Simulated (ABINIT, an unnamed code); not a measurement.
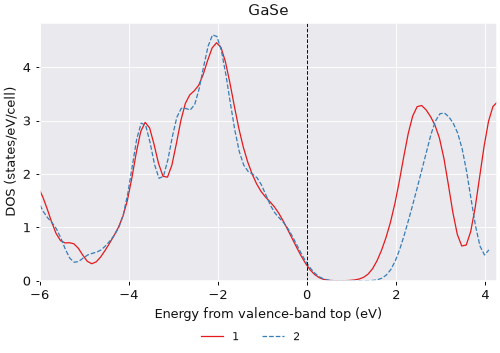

Total densities of states of GaSe, space group R3m, 4 atoms in the primitive cell (a = 3.774 Å, c = 26.114 Å (hexagonal axes)), by two methods on the same cell. The DOS curves are built from the levels of the k mesh with Gaussians 0.55 eV wide, which also blur the band edges; ripples of that width can come from the mesh. Each is counted from its own valence-band top.

> Which curve is which? The methods: PBEsol (unnamed-code LAPW), r2SCAN (ABINIT).

1 is PBEsol (unnamed-code LAPW); 2 is r2SCAN (ABINIT). PBEsol (unnamed-code LAPW) gives a gap of 1.26 eV and r2SCAN (ABINIT) gives a gap of 1.90 eV.

Settings. PBEsol (unnamed-code LAPW): all-electron LAPW, no spin polarisation, no spin-orbit coupling, 8×8×8 k mesh, Fermi-Dirac smearing of 0.05 eV (unnamed code). r2SCAN (ABINIT): JTH PAW PBE v2.0, no spin polarisation, no spin-orbit coupling, 7×7×7 k mesh, 544 eV cutoff, Fermi-Dirac smearing of 0.05 eV (ABINIT 10.8.3 (patched build)).

Gaps are the smallest over all k points computed. The two runs differ in program as well. Spin-orbit coupling is left out, which matters for Se. LDA, GGA and most meta-GGA functionals understate gaps. Most measured crystals of this composition in the Crystallography Open Database have another space group (No. 187). r2SCAN (ABINIT): the PAW data sets were made with another functional.

Wall-clock times with 4 atoms in the input: PBEsol band structure in the unnamed code, 73 s on 2 threads of AMD EPYC 7R13 (Zen 3). The times give a sense of scale. The hosts were shared with other jobs. The unnamed code was a development build.
